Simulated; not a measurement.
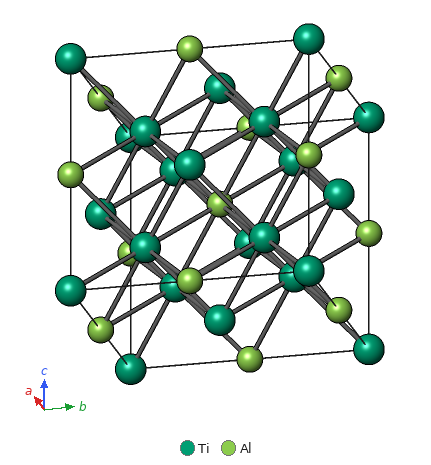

Drawn in the ball-and-stick manner and seen from a general direction. Thin lines show the conventional unit cell, with boundary atoms drawn in all their periodic places. Cell: a = 6.461 Å, b = 6.461 Å, c = 6.461 Å, α = 90.00°, β = 90.00°, γ = 90.00°.

What structure is drawn here?

It has the composition Ti3Al. It belongs to space group Fm-3m (No. 225) and has a face-centred cubic lattice. The prototype is D0₃ (BiF₃ or Fe₃Al type). It has 16 atoms to the cell (12 Ti, 4 Al). Al is coordinated by eight Ti in a cubic arrangement at about 2.8 Å. Ti takes two kinds of site: 8c with four Ti and four Al in a cubic arrangement (about 2.8 Å to Ti, 2.8 Å to Al); 4a with eight Ti in a cubic arrangement at about 2.8 Å. Some metal-metal contacts may not be counted. The bonds build a three-dimensional framework.

Origin of the cell: a structure listed in the Materials Project. What is shown is the relaxed result from the program, DFT PBE, scalar-relativistic, plane waves, PAW.

Time and hardware: the PBE cell relaxation behind this (4 atoms in its input) took 32 s on one thread of Intel Xeon Platinum 8559C (Emerald Rapids), with a peak memory of 0.57 GiB. The host was shared, so the time is rough. The program was a development build.
